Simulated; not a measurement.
System: TaN, space group P-6m2 (No. 187).

The given structure:
```
CELL_PARAMETERS angstrom
2.93800 0.00000 0.00000
-1.46900 2.54438 0.00000
0.00000 0.00000 2.88300
ATOMIC_POSITIONS crystal
Ta 0.33333 0.66667 0.50000
N 0.00000 0.00000 0.00000
```

How it was computed, with an electronic-structure code: all atoms of one element of a crystal moved along a line, all else fixed, by plane-wave density functional theory with PAW datasets, free energies less that of the undisturbed cell; scalar-relativistic. Level: LDA, no spin polarisation.

wave cutoff 420 eV; k mesh 18×18×16; occupations Gaussian; smearing width 0.15 eV; k shift (0, 0, 0) (mesh steps); start as given; moved element N; direction (0, 0, 1) (Cartesian unit vector).

The points at displacement −0.225, −0.075, 0.15 and 0.3 follow from computed ones by symmetry.

What does the calculation give for the energy change and force along the direction (sum over moved atoms) against displacement? The displacement takes the values −0.3000, −0.2250, −0.1500, −0.0750, 0.0000, 0.0750, 0.1500, 0.1875, 0.2250, 0.2625, 0.3000 Å.

The energy rises on both sides of the starting structure, which is therefore the lowest of these points. The energy change is 0.6474 eV/cell at displacement −0.3000 Å and 0.6474 eV/cell at 0.3000 Å; the lowest computed point is at displacement 0.0000 Å (0.0000 eV/cell), and no other minimum shows. The force along the direction (sum over moved atoms) falls from 4.55 eV/Å at displacement −0.3000 Å to −4.55 eV/Å at 0.3000 Å, and changes sign near 0.000 Å. The harmonic force constant k (E = k x²/2 near the start) is 13.2 eV/Å².

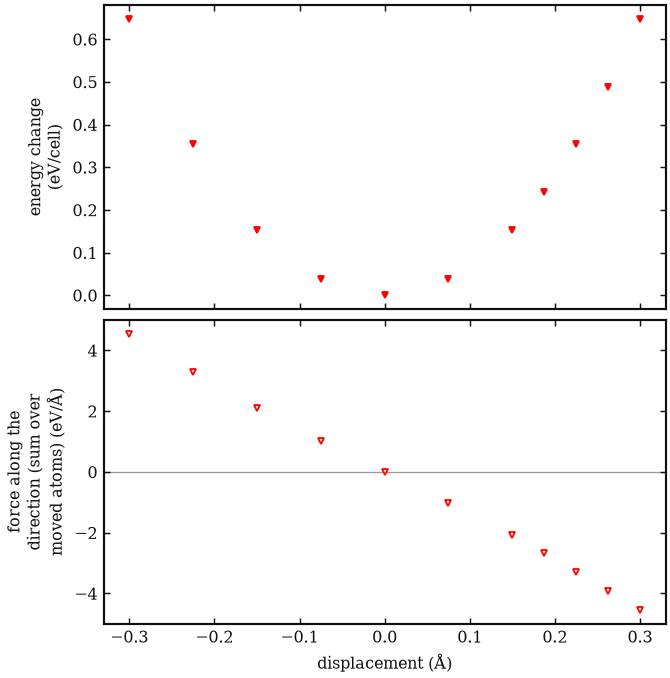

Caveats: reference crystal is not relaxed.

Run times: 7 of the runs behind this (LDA single point; inputs of 2 atoms) took 19 to 23 s of wall time each (median 22 s), on one thread (processor not recorded). The program was a development build.
